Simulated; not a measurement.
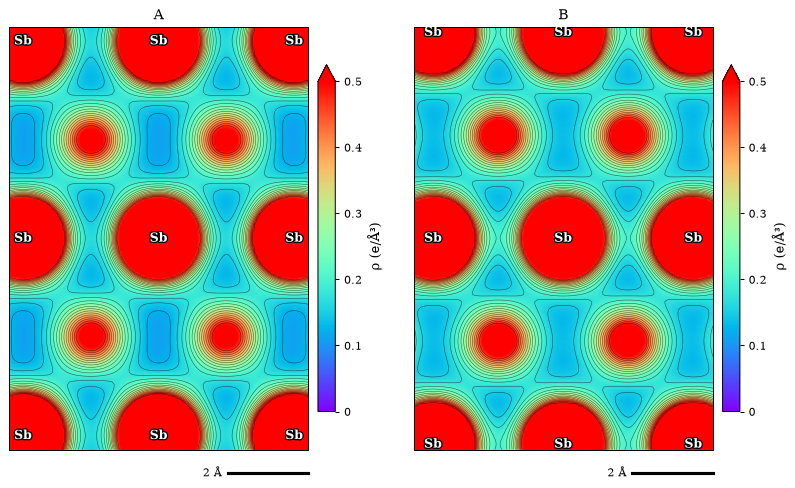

Sb. The valence charge density (pseudo) of two cells that differ in size and shape, on the (100) plane of each (indices in the axes of the calculation cell), at one length scale and on one colour scale; one has 23.2 and the other 24.1 Å³ an atom.

Space group P6₃/mmc.

Method: DFT r2SCAN, scalar-relativistic, plane waves, PAW.

Core electrons are frozen (PAW), and the valence fields are smoothed inside the atomic spheres.

Which panel shows the smaller cell, and what does the compression change?

Answer. Panel B is the smaller cell, by 4 % in volume. From the larger cell to the smaller, one Sb–Sb contact goes from 3.37 to 3.23 Å, and the density at its midpoint from 0.16 to 0.2 e/Å³; the pressure goes from 10 to 14 GPa.

Cost: of two timed runs behind this (r2SCAN single point; inputs of 2 atoms), the shorter took 12 s of wall time and the longer 25 s, on one thread of virtual AMD Turin (Zen 5). The hosts were shared with other jobs. The program was a development build.
